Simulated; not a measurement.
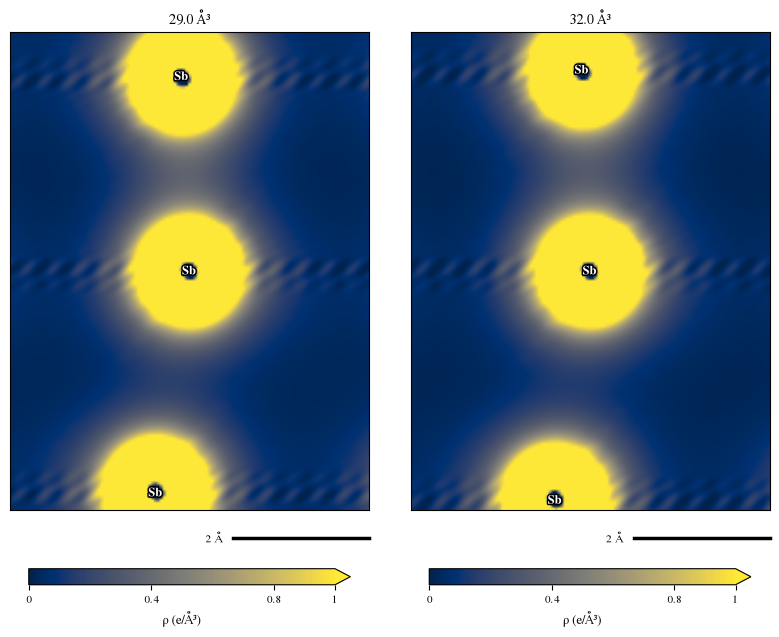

Sb. The valence electron density of cells scaled evenly to different volumes (given per atom above each panel), on the (011̄) plane of each (indices in the axes of the cell below), at one length scale and on one colour scale.

These are results of Kohn-Sham DFT of a periodic cell, PBE, PseudoDojo standard, not measurements.

The density is the valence pseudo-density of a pseudopotential calculation; it isn't the true density close to the nuclei.

The largest cell:

```
Sb
1.0
     2.19645    1.26812    3.83170
    -2.19645    1.26812    3.83170
     0.00000   -2.53624    3.83170
Sb
2
Direct
  0.76651 0.76651 0.76651
  0.23349 0.23349 0.23349
```

| volume (Å³/atom) | Sb–Sb contact in the plane (Å) | ρ at its midpoint (e/Å³) | pressure (GPa) | 
| --- | --- | --- | --- |
| 29.00 | 2.869 | 0.369 | 5.4 | 
| 30.21 | 2.908 | ? | ? | 
| 32.02 | 2.965 | 0.324 | −0.5 | 

Question: What values belong in the row with question marks?

Answer: Over the known rows ln ρ falls by 1.35 per Å of Sb–Sb distance (the line through the two), which gives 0.350 e/Å³ at 2.908 Å; the calculation gives 0.350 e/Å³. For the pressure, a straight line in volume between the neighbouring rows gives 3.0 GPa; the calculation gives 2.6, lower because pressure rises ever faster on compression.

Cost: 3 timed runs behind this (PBE single point; inputs of 2 atoms) took 5.3 to 6.2 s of wall time each, on 2 threads of Intel Xeon Platinum 8488C (Sapphire Rapids). Launch command: `dft run input.yaml --threads 2 --pin off --max-ram 5120MiB --backend cpu --events-out ev --progress --plain --runs-dir out`. The hosts were shared, and the program was a development build.
